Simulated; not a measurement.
## Geometry relaxation of Ti12C (part 1 of 2)

- system: Ti12C (slab, 13 atoms in the cell)
- method: DFT PBEsol, scalar-relativistic, plane waves, PAW, PAW set soft_1, no spin polarisation

The structure derives from an entry of the Crystallography Open Database. The input holds or restrains some coordinates. Forces given for the steps count only the free coordinates.

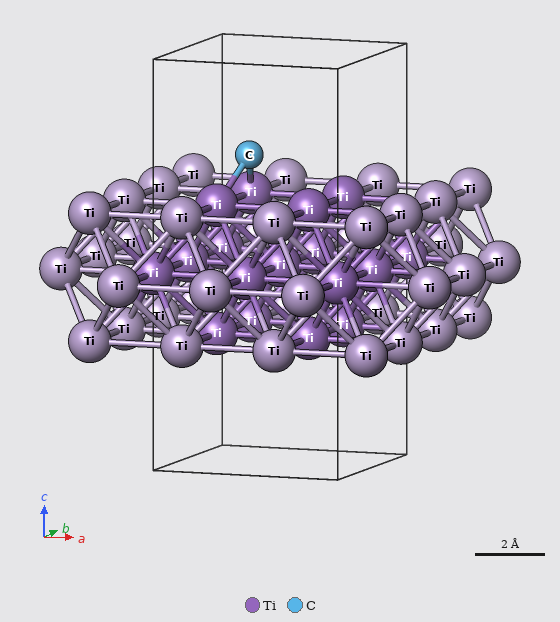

**Figure 1.** The input geometry (ball-and-stick view of the cell of the calculation, with the vacuum cut short, seen slightly off an axis; neighbours outside the cell are drawn fainter). An atom can appear more than once, as a periodic image.

## Input
```yaml
crystal:
  lattice:
    - [5.7352564297, 0.0, 0.0]
    - [0.0, 5.7352564297, 0.0]
    - [0.0, 0.0, 19.2700584075]
  atoms:
    - { symbol: Ti, position: [0.25, 0.25, 0.2075759147] }
    - { symbol: Ti, position: [0.25, 0.75, 0.2075759147] }
    - { symbol: Ti, position: [0.75, 0.25, 0.2075759147] }
    - { symbol: Ti, position: [0.75, 0.75, 0.2075759147] }
    - { symbol: Ti, position: [0.0, 0.0, 0.3052972905] }
    - { symbol: Ti, position: [0.0, 0.5, 0.3052972905] }
    - { symbol: Ti, position: [0.5, 0.0, 0.3052972905] }
    - { symbol: Ti, position: [0.5, 0.5, 0.3052972905] }
    - { symbol: Ti, position: [0.25, 0.25, 0.4032192453] }
    - { symbol: Ti, position: [0.25, 0.75, 0.4032192453] }
    - { symbol: Ti, position: [0.75, 0.25, 0.4032192453] }
    - { symbol: Ti, position: [0.75, 0.75, 0.4032192453] }
    - { symbol: C, position: [0.3333333333, 0.5, 0.4717192971] }
basis:
  ecutwfc: 420
kpoints:
  mp_grid: { grid: [5, 5, 1] }
hamiltonian:
  xc: pbesol
  pseudopotentials: { kind: paw, paw: { folder: soft_1 } }
scf:
  occupations: { method: gaussian, width: 0.1 }
output:
  forces: true
  eigenvalues: true
  write_density: true
  write_potential: true
  elf: true
  volumetric_format: npy
relax:
  adjacent_minimum: "off"
  f_tol: 0.025
  max_steps: 16
  constraints:
    - { sites: [0, 1, 2, 3, 4, 5, 6, 7, 8, 9, 10, 11] }
    - { sites: [12], fix: xy }
efield:
  axis: 3
  dipole_correction: true
  ramp_width: 0.04
```

Machine: 2 threads of Arm Neoverse V1, 24 GiB of memory available, shared host.

Run as:
```bash
dft run input.yaml --threads 2 --pin off --max-ram 6144MiB --backend cpu --events-out ev --progress --plain --runs-dir out
```

## Output
```
Warning: [file] the record states the generating functional pbe (its physics header spells it `PBE`), which answers neither for hamiltonian.xc's functional nor for the pbesol family's — results may be inconsistent (PPs are generated against a specific XC)
Warning: [file] the record states the generating functional pbe (its physics header spells it `PBE`), which answers neither for hamiltonian.xc's functional nor for the pbesol family's — results may be inconsistent (PPs are generated against a specific XC)
Engine: dft, aarch64-unknown-linux-gnu
Pseudopotentials: kind: paw
Pseudopotential: Ti, paw, valence charge 12, recommended cutoff 420 eV (normal), [file]
Pseudopotential: C, paw, valence charge 4, recommended cutoff 420 eV (normal), [file]
Functional definition: PBEsol
  exchange = pbesol_x
  correlation = pbesol_c
Crystal: 13 atoms, lattice volume = 633.853 Å³
Basis set: ecut = 420 eV, 12421 PW (Γ), exchange–correlation on 80×80×270 points (8 copies of the dense FFT grid, shifted against one another)
Bands: 89, of which v1, the nominal top of the filled ones, is band 74 counted from 1 (73 counted from 0)
Symmetry: 2 space group operations
Space group: Pm (ITA 6), of the structure as read, at distance tolerance 8.6e-5 Å
k-points: 9 of 25 (time reversal used)
Non-local potential: Ti, projectors of the file, l = 0: 3, l = 1: 2, l = 2: 3, l = 3: 1
Non-local potential: C, projectors of the file, l = 0: 2, l = 1: 2, l = 2: 1
PAW form: soft (Blöchl's): semilocal exchange-correlation on the pseudo side does not see the compensation charge
PAW frozen core: Ti, regenerated for the run's functional, and the local potential with it (the file was generated under x = pbe(κ = 0.804, μ = 0.2195149727645171), c = pbe(β = 0.06672455060314922))
PAW frozen core: C, regenerated for the run's functional, and the local potential with it (the file was generated under x = pbe(κ = 0.804, μ = 0.2195149727645171), c = pbe(β = 0.06672455060314922))
PAW one-centre angular grid: Ti, 590 points (default); XC on 64 Gauss nodes
PAW one-centre angular grid: C, 110 points (default); XC on 64 Gauss nodes
Initial density: superposition of atomic densities (neutral atoms: chi_scale 0, normalization atom)
Initial wavefunctions: pseudopotential atomic-orbital guess
Functional: x = pbesol(κ = 0.804, μ = 0.12345679012345678), c = pbesol(β = 0.046)
SCF iter   1: F=—  HF=-29941.401609 eV  |F-HF|=—  |Δ(HF+E_count)|=         —  Δρ=6.65e-2  dr2=1.51e2  ethr=3.10e-3  p=-0.000 e·Å  D=-4.04e-7 V/Å  ΔV_dip=0.00 eV  dr2_dipole=7.00e0  V_vac-E_F(+/−)=8.63/8.63 eV  ⟨swp⟩=11.6  Hψ=4512  notcnv=0
efield: sawtooth ramp at fractional position 0.8196 (placed from the atoms, in the widest stretch of the axis that holds none; the zero of the levels goes with the place), width 0.0400; the density the first Hamiltonian is built on has a dipole p = -0.000 e·Å; the dipole correction subtracts the counter field D = -4.04e-7 V/Å, which shifts the + side's vacuum level by +0.00 eV against the − side's; the planar-averaged density in the ramp window peaks in size at 3.8e-7 e/Å³
preconditioner: auto → LDOS  [metal: Δε(μ)=0.058 eV  Ē_g=3.294 eV  σ=0.100 eV  W_gap=0.32  n_scr=92 (ndim 8)  ℏωp=10.6 eV  f_vac=0.559  D(μ)=15.19/eV (n_scr^D=92)  β→1.0]
SCF iter   2: F=—  HF=-29940.514381 eV  |F-HF|=—  |Δ(HF+E_count)|=   8.87e-1  Δρ=7.08e-2  dr2=3.21e2  ethr=3.10e-3  p=-0.992 e·Å  D=-2.83e-1 V/Å  ΔV_dip=5.46 eV  dr2_dipole=1.04e2  V_vac-E_F(+/−)=4.64/-0.82 eV  ⟨swp⟩=13.8  Hψ=5088  notcnv=1  defer=67  recentre
SCF iter   3: F=—  HF=-29925.259616 eV  |F-HF|=—  |Δ(HF+E_count)|=    1.53e1  Δρ=1.93e-2  dr2=1.69e1  ethr=3.10e-3  p=-0.296 e·Å  D=-8.45e-2 V/Å  ΔV_dip=1.63 eV  dr2_dipole=1.87e0  V_vac-E_F(+/−)=6.76/5.15 eV  ⟨swp⟩=11.7  Hψ=3669  notcnv=0  defer=34
SCF iter   4: F=—  HF=-29923.923582 eV  |F-HF|=—  |Δ(HF+E_count)|=    1.34e0  Δρ=6.76e-3  dr2=1.84e0  ethr=3.10e-3  p=-0.022 e·Å  D=-6.36e-3 V/Å  ΔV_dip=0.12 eV  dr2_dipole=4.43e-1  V_vac-E_F(+/−)=5.49/5.35 eV  ⟨swp⟩=5.9  Hψ=1669  notcnv=0  defer=35
SCF iter   5: F=—  HF=-29923.854699 eV  |F-HF|=—  |Δ(HF+E_count)|=   6.89e-2  Δρ=3.49e-3  dr2=7.83e-1  ethr=1.24e-3  p=-0.162 e·Å  D=-4.62e-2 V/Å  ΔV_dip=0.89 eV  dr2_dipole=2.57e-1  V_vac-E_F(+/−)=5.24/4.35 eV  ⟨swp⟩=4.2  Hψ=1180  notcnv=0  defer=36
SCF iter   6: F=—  HF=-29923.842218 eV  |F-HF|=—  |Δ(HF+E_count)|=   1.25e-2  Δρ=2.12e-3  dr2=5.25e-2  ethr=5.29e-4  p=-0.216 e·Å  D=-6.17e-2 V/Å  ΔV_dip=1.19 eV  dr2_dipole=4.45e-5  V_vac-E_F(+/−)=5.11/3.93 eV  ⟨swp⟩=3.3  Hψ=1135  notcnv=0  defer=38
SCF iter   7: F=—  HF=-29923.842934 eV  |F-HF|=—  |Δ(HF+E_count)|=   7.16e-4  Δρ=8.31e-4  dr2=3.89e-2  ethr=3.55e-5  p=-0.202 e·Å  D=-5.76e-2 V/Å  ΔV_dip=1.11 eV  dr2_dipole=1.27e-2  V_vac-E_F(+/−)=5.12/4.02 eV  ⟨swp⟩=2.8  Hψ=1169  notcnv=0  defer=33
SCF iter   8: F=—  HF=-29923.848456 eV  |F-HF|=—  |Δ(HF+E_count)|=   5.52e-3  Δρ=5.66e-4  dr2=6.16e-3  ethr=2.63e-5  p=-0.176 e·Å  D=-5.02e-2 V/Å  ΔV_dip=0.97 eV  dr2_dipole=9.66e-4  V_vac-E_F(+/−)=5.13/4.16 eV  ⟨swp⟩=2.0  Hψ=857  notcnv=0  defer=33
SCF iter   9: F=—  HF=-29923.847991 eV  |F-HF|=—  |Δ(HF+E_count)|=   4.66e-4  Δρ=2.33e-4  dr2=2.88e-3  ethr=4.16e-6  p=-0.177 e·Å  D=-5.05e-2 V/Å  ΔV_dip=0.97 eV  dr2_dipole=4.26e-5  V_vac-E_F(+/−)=5.11/4.13 eV  ⟨swp⟩=2.0  Hψ=996  notcnv=0  defer=33
SCF iter  10: F=—  HF=-29923.848707 eV  |F-HF|=—  |Δ(HF+E_count)|=   7.16e-4  Δρ=1.80e-4  dr2=1.53e-3  ethr=1.95e-6  p=-0.200 e·Å  D=-5.71e-2 V/Å  ΔV_dip=1.10 eV  dr2_dipole=3.99e-4  V_vac-E_F(+/−)=5.10/3.99 eV  ⟨swp⟩=2.9  Hψ=1037  notcnv=0  defer=33
SCF iter  11: F=—  HF=-29923.848750 eV  |F-HF|=—  |Δ(HF+E_count)|=   4.31e-5  Δρ=6.32e-5  dr2=3.75e-5  ethr=1.03e-6  p=-0.204 e·Å  D=-5.82e-2 V/Å  ΔV_dip=1.12 eV  dr2_dipole=2.42e-6  V_vac-E_F(+/−)=5.09/3.97 eV  ⟨swp⟩=2.0  Hψ=965  notcnv=0  defer=33
SCF iter  12: F=-29923.848774 eV  HF=-29923.848771 eV  |F-HF|=2.99e-6  |Δ(HF+E_count)|=   2.06e-5  Δρ=2.36e-5  dr2=6.43e-6  ethr=1.06e-8  p=-0.205 e·Å  D=-5.85e-2 V/Å  ΔV_dip=1.13 eV  dr2_dipole=1.07e-6  V_vac-E_F(+/−)=5.09/3.97 eV  ⟨swp⟩=38.4  Hψ=10882  notcnv=0
SCF 1 converged in 12 iterations: F = -29923.848774 eV  dr2 = 6.43e-6
  greatest PAW one-centre occupation: 0.999 electrons in one spin orbital (limit 2), on the Ti atom at site 4 (counted from 0), in its partial waves of l = 0
relax step   1: F+E_penalty+E_count = -29923.84877362 eV  Δ(F+E_penalty+E_count) = +0.000e0 eV  max|allowed force component| = 2.290e0 eV/Å  Δτ_max = 0.0000 Å  (12 SCF iters, dr2 threshold 1.56e-5 eV, accepted)
Initial density: handed on by an earlier stage of this run
Initial wavefunctions: those handed on with the density
iter 1 solved again at ethr=2.29e-4 eV; its pass at ethr=3.10e-3 eV (dr2=3.39e-1 eV) is discarded
SCF iter   1: F=—  HF=-29924.096239 eV  |F-HF|=—  |Δ(HF+E_count)|=         —  Δρ=4.24e-3  dr2=3.67e-1  ethr=2.29e-4  p=-0.205 e·Å  D=-5.85e-2 V/Å  ΔV_dip=1.13 eV  dr2_dipole=4.76e-2  V_vac-E_F(+/−)=5.10/3.98 eV  ⟨swp⟩=1.0  Hψ=2269  notcnv=0  defer=35
efield: sawtooth ramp at fractional position 0.8196 (handed on by an earlier solve), width 0.0400; the density the first Hamiltonian is built on has a dipole p = -0.205 e·Å; the dipole correction subtracts the counter field D = -5.85e-2 V/Å, which shifts the + side's vacuum level by +1.13 eV against the − side's; the planar-averaged density in the ramp window peaks in size at 4.5e-6 e/Å³
preconditioner: auto → LDOS  [metal: Δε(μ)=0.004 eV  Ē_g=2.578 eV  σ=0.100 eV  W_gap=0.02  n_scr=92 (ndim 8)  ℏωp=10.6 eV  f_vac=0.582  D(μ)=28.09/eV (n_scr^D=260)  β→1.0]
SCF iter   2: F=—  HF=-29924.063744 eV  |F-HF|=—  |Δ(HF+E_count)|=   3.25e-2  Δρ=2.02e-3  dr2=2.99e-2  ethr=2.29e-4  p=-0.177 e·Å  D=-5.07e-2 V/Å  ΔV_dip=0.98 eV  dr2_dipole=5.91e-4  V_vac-E_F(+/−)=4.94/3.97 eV  ⟨swp⟩=2.1  Hψ=1062  notcnv=0  defer=35
SCF iter   3: F=—  HF=-29924.059379 eV  |F-HF|=—  |Δ(HF+E_count)|=   4.37e-3  Δρ=7.11e-4  dr2=9.37e-3  ethr=2.02e-5  p=-0.181 e·Å  D=-5.17e-2 V/Å  ΔV_dip=1.00 eV  dr2_dipole=1.00e-3  V_vac-E_F(+/−)=4.97/3.97 eV  ⟨swp⟩=3.0  Hψ=1494  notcnv=0  defer=35
SCF iter   4: F=—  HF=-29924.058521 eV  |F-HF|=—  |Δ(HF+E_count)|=   8.58e-4  Δρ=2.73e-4  dr2=1.65e-3  ethr=6.33e-6  p=-0.178 e·Å  D=-5.08e-2 V/Å  ΔV_dip=0.98 eV  dr2_dipole=2.10e-4  V_vac-E_F(+/−)=4.95/3.97 eV  ⟨swp⟩=2.0  Hψ=1047  notcnv=0  defer=35
SCF iter   5: F=-29924.058419 eV  HF=-29924.058446 eV  |F-HF|=2.61e-5  |Δ(HF+E_count)|=   7.59e-5  Δρ=5.69e-5  dr2=4.46e-5  ethr=6.76e-8  p=-0.176 e·Å  D=-5.02e-2 V/Å  ΔV_dip=0.97 eV  dr2_dipole=4.93e-6  V_vac-E_F(+/−)=4.94/3.97 eV  ⟨swp⟩=26.7  Hψ=9419  notcnv=0
SCF 2 converged in 5 iterations: F = -29924.058419 eV  dr2 = 4.46e-5
  greatest PAW one-centre occupation: 0.999 electrons in one spin orbital (limit 2), on the Ti atom at site 6 (counted from 0), in its partial waves of l = 0
relax step   2: F+E_penalty+E_count = -29924.05841945 eV  Δ(F+E_penalty+E_count) = -2.096e-1 eV  max|allowed force component| = 1.136e0 eV/Å  Δτ_max = 0.1209 Å  (5 SCF iters, dr2 threshold 1.00e-4 eV, accepted)
SCF iter   1: F=—  HF=-29924.145900 eV  |F-HF|=—  |Δ(HF+E_count)|=         —  Δρ=3.80e-3  dr2=2.55e-1  ethr=1.96e-3  p=-0.176 e·Å  D=-5.02e-2 V/Å  ΔV_dip=0.97 eV  dr2_dipole=2.34e-2  V_vac-E_F(+/−)=4.94/3.98 eV  ⟨swp⟩=2.4  Hψ=1343  notcnv=0  defer=30
efield: sawtooth ramp at fractional position 0.8196 (handed on by an earlier solve), width 0.0400; the density the first Hamiltonian is built on has a dipole p = -0.176 e·Å; the dipole correction subtracts the counter field D = -5.02e-2 V/Å, which shifts the + side's vacuum level by +0.97 eV against the − side's; the planar-averaged density in the ramp window peaks in size at 5.4e-6 e/Å³
preconditioner: auto → LDOS  [metal: Δε(μ)=0.004 eV  Ē_g=2.602 eV  σ=0.100 eV  W_gap=0.02  n_scr=92 (ndim 8)  ℏωp=10.6 eV  f_vac=0.584  D(μ)=28.21/eV (n_scr^D=260)  β→1.0]
SCF iter   2: F=—  HF=-29924.118712 eV  |F-HF|=—  |Δ(HF+E_count)|=   2.72e-2  Δρ=1.84e-3  dr2=2.82e-2  ethr=1.72e-4  p=-0.149 e·Å  D=-4.25e-2 V/Å  ΔV_dip=0.82 eV  dr2_dipole=2.93e-3  V_vac-E_F(+/−)=4.79/3.97 eV  ⟨swp⟩=2.0  Hψ=1208  notcnv=0  defer=33
SCF iter   3: F=—  HF=-29924.115442 eV  |F-HF|=—  |Δ(HF+E_count)|=   3.27e-3  Δρ=7.36e-4  dr2=9.77e-3  ethr=1.90e-5  p=-0.153 e·Å  D=-4.36e-2 V/Å  ΔV_dip=0.84 eV  dr2_dipole=9.35e-4  V_vac-E_F(+/−)=4.81/3.97 eV  ⟨swp⟩=2.8  Hψ=1335  notcnv=0  defer=33
SCF iter   4: F=—  HF=-29924.114631 eV  |F-HF|=—  |Δ(HF+E_count)|=   8.11e-4  Δρ=2.87e-4  dr2=1.52e-3  ethr=6.60e-6  p=-0.150 e·Å  D=-4.27e-2 V/Å  ΔV_dip=0.82 eV  dr2_dipole=1.79e-4  V_vac-E_F(+/−)=4.79/3.97 eV  ⟨swp⟩=2.0  Hψ=1038  notcnv=0  defer=33
SCF iter   5: F=—  HF=-29924.114493 eV  |F-HF|=—  |Δ(HF+E_count)|=   1.38e-4  Δρ=6.81e-5  dr2=6.15e-5  ethr=1.03e-6  p=-0.148 e·Å  D=-4.22e-2 V/Å  ΔV_dip=0.81 eV  dr2_dipole=2.73e-6  V_vac-E_F(+/−)=4.78/3.97 eV  ⟨swp⟩=2.0  Hψ=1051  notcnv=0  defer=33
SCF iter   6: F=-29924.114496 eV  HF=-29924.114497 eV  |F-HF|=1.75e-6  |Δ(HF+E_count)|=   4.70e-6  Δρ=2.98e-5  dr2=1.13e-5  ethr=4.15e-8  p=-0.147 e·Å  D=-4.20e-2 V/Å  ΔV_dip=0.81 eV  dr2_dipole=1.75e-8  V_vac-E_F(+/−)=4.78/3.97 eV  ⟨swp⟩=26.3  Hψ=8803  notcnv=0
SCF 3 converged in 6 iterations: F = -29924.114496 eV  dr2 = 1.13e-5
relax step   3: F+E_penalty+E_count = -29924.11449550 eV  Δ(F+E_penalty+E_count) = -5.608e-2 eV  max|allowed force component| = 1.174e-1 eV/Å  Δτ_max = 0.1074 Å  (6 SCF iters, dr2 threshold 8.07e-5 eV, accepted)
SCF iter   1: F=—  HF=-29924.115479 eV  |F-HF|=—  |Δ(HF+E_count)|=         —  Δρ=3.35e-4  dr2=1.86e-3  ethr=1.32e-5  p=-0.147 e·Å  D=-4.20e-2 V/Å  ΔV_dip=0.81 eV  dr2_dipole=1.69e-4  V_vac-E_F(+/−)=4.78/3.97 eV  ⟨swp⟩=2.0  Hψ=1212  notcnv=0  defer=1
efield: sawtooth ramp at fractional position 0.8196 (handed on by an earlier solve), width 0.0400; the density the first Hamiltonian is built on has a dipole p = -0.147 e·Å; the dipole correction subtracts the counter field D = -4.20e-2 V/Å, which shifts the + side's vacuum level by +0.81 eV against the − side's; the planar-averaged density in the ramp window peaks in size at 5.4e-6 e/Å³
preconditioner: auto → LDOS  [metal: Δε(μ)=0.015 eV  Ē_g=2.581 eV  σ=0.100 eV  W_gap=0.08  n_scr=92 (ndim 8)  ℏωp=10.6 eV  f_vac=0.584  D(μ)=28.25/eV (n_scr^D=260)  β→1.0]
SCF iter   2: F=—  HF=-29924.115288 eV  |F-HF|=—  |Δ(HF+E_count)|=   1.90e-4  Δρ=1.72e-4  dr2=2.23e-4  ethr=1.26e-6  p=-0.149 e·Å  D=-4.26e-2 V/Å  ΔV_dip=0.82 eV  dr2_dipole=1.48e-5  V_vac-E_F(+/−)=4.79/3.97 eV  ⟨swp⟩=2.0  Hψ=1152  notcnv=0  defer=1
SCF iter   3: F=—  HF=-29924.115083 eV  |F-HF|=—  |Δ(HF+E_count)|=   2.05e-4  Δρ=6.14e-5  dr2=5.77e-5  ethr=1.51e-7  p=-0.149 e·Å  D=-4.24e-2 V/Å  ΔV_dip=0.82 eV  dr2_dipole=4.34e-6  V_vac-E_F(+/−)=4.79/3.97 eV  ⟨swp⟩=3.0  Hψ=1343  notcnv=0  defer=1
SCF iter   4: F=—  HF=-29924.115080 eV  |F-HF|=—  |Δ(HF+E_count)|=   3.73e-6  Δρ=2.09e-5  dr2=7.48e-6  ethr=3.90e-8  p=-0.149 e·Å  D=-4.25e-2 V/Å  ΔV_dip=0.82 eV  dr2_dipole=9.09e-7  V_vac-E_F(+/−)=4.79/3.97 eV  ⟨swp⟩=2.0  Hψ=1030  notcnv=0  defer=1
SCF iter   5: F=-29924.115079 eV  HF=-29924.115079 eV  |F-HF|=1.49e-7  |Δ(HF+E_count)|=   2.78e-7  Δρ=5.57e-6  dr2=4.22e-7  ethr=5.82e-10  p=-0.149 e·Å  D=-4.25e-2 V/Å  ΔV_dip=0.82 eV  dr2_dipole=3.66e-8  V_vac-E_F(+/−)=4.79/3.97 eV  ⟨swp⟩=17.8  Hψ=6949  notcnv=0
SCF 4 converged in 5 iterations: F = -29924.115079 eV  dr2 = 4.22e-7
relax step   4: F+E_penalty+E_count = -29924.11507925 eV  Δ(F+E_penalty+E_count) = -5.837e-4 eV  max|allowed force component| = 3.241e-3 eV/Å  Δτ_max = 0.0094 Å  (5 SCF iters, dr2 threshold 8.62e-7 eV, accepted)
iter 1 solved again at ethr=2.92e-10 eV; its pass at ethr=3.10e-3 eV (dr2=4.33e-7 eV) is discarded
SCF iter   1: F=—  HF=-29924.115118 eV  |F-HF|=—  |Δ(HF+E_count)|=         —  Δρ=5.58e-6  dr2=4.32e-7  ethr=2.92e-10  p=-0.149 e·Å  D=-4.25e-2 V/Å  ΔV_dip=0.82 eV  dr2_dipole=4.13e-8  V_vac-E_F(+/−)=4.79/3.97 eV  ⟨swp⟩=1.0  Hψ=1926  notcnv=0
efield: sawtooth ramp at fractional position 0.8196 (handed on by an earlier solve), width 0.0400; the density the first Hamiltonian is built on has a dipole p = -0.149 e·Å; the dipole correction subtracts the counter field D = -4.25e-2 V/Å, which shifts the + side's vacuum level by +0.82 eV against the − side's; the planar-averaged density in the ramp window peaks in size at 5.5e-6 e/Å³
preconditioner: auto → LDOS  [metal: Δε(μ)=0.015 eV  Ē_g=2.582 eV  σ=0.100 eV  W_gap=0.09  n_scr=92 (ndim 8)  ℏωp=10.6 eV  f_vac=0.584  D(μ)=28.25/eV (n_scr^D=260)  β→1.0]
SCF iter   2: F=—  HF=-29924.115080 eV  |F-HF|=—  |Δ(HF+E_count)|=   3.80e-5  Δρ=3.80e-6  dr2=1.70e-7  ethr=2.92e-10  p=-0.149 e·Å  D=-4.25e-2 V/Å  ΔV_dip=0.82 eV  dr2_dipole=1.14e-9  V_vac-E_F(+/−)=4.79/3.97 eV  ⟨swp⟩=2.0  Hψ=1005  notcnv=0
SCF iter   3: F=-29924.115080 eV  HF=-29924.115080 eV  |F-HF|=4.65e-8  |Δ(HF+E_count)|=   2.00e-8  Δρ=2.33e-6  dr2=7.17e-8  ethr=6.76e-11  p=-0.149 e·Å  D=-4.25e-2 V/Å  ΔV_dip=0.82 eV  dr2_dipole=9.57e-11  V_vac-E_F(+/−)=4.79/3.97 eV  ⟨swp⟩=11.4  Hψ=5414  notcnv=0
SCF 5 converged in 3 iterations: F = -29924.115080 eV  dr2 = 7.17e-8
relax step   5: F+E_penalty+E_count = -29924.11507957 eV  Δ(F+E_penalty+E_count) = -3.205e-7 eV  max|allowed force component| = 2.947e-3 eV/Å  Δτ_max = 0.0000 Å  (3 SCF iters, accepted)
```

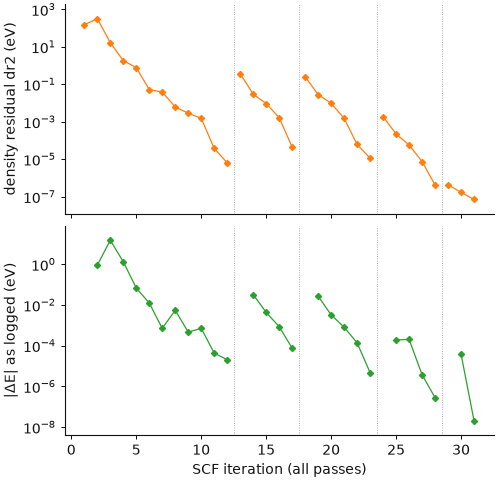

**Figure 2.** Convergence of the self-consistent field: density residual dr2 and size of the energy change against the SCF iteration. The dotted lines part the SCF passes of the relaxation: geometry steps, rejected trials and re-solves on a re-selected basis. The 5 passes take 3 to 12 iterations each, 31 in all.

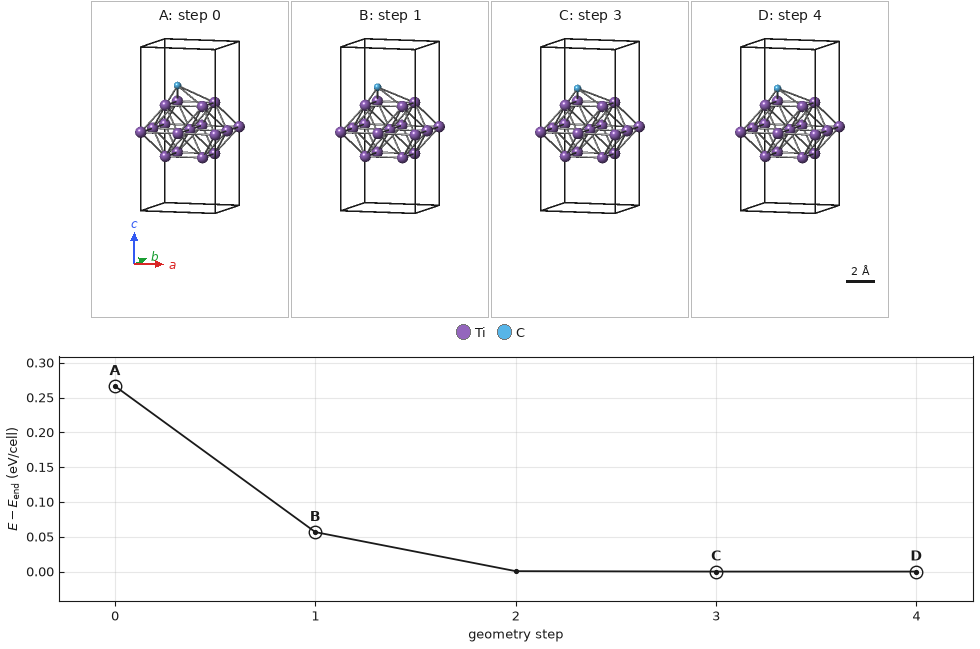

**Figure 3.** Frames of the restrained relaxation (ball-and-stick view of the cell of the calculation, with the vacuum cut short, seen slightly off an axis) above the curves, on which the letters mark them (the first geometry is step 0 here and step 1 in the log).

The PBEsol relaxation behind this (13 atoms in its input) took 3.2 min (wall time) on 2 threads of Arm Neoverse V1. The machine was shared, so the time is rough. The program was a development build.
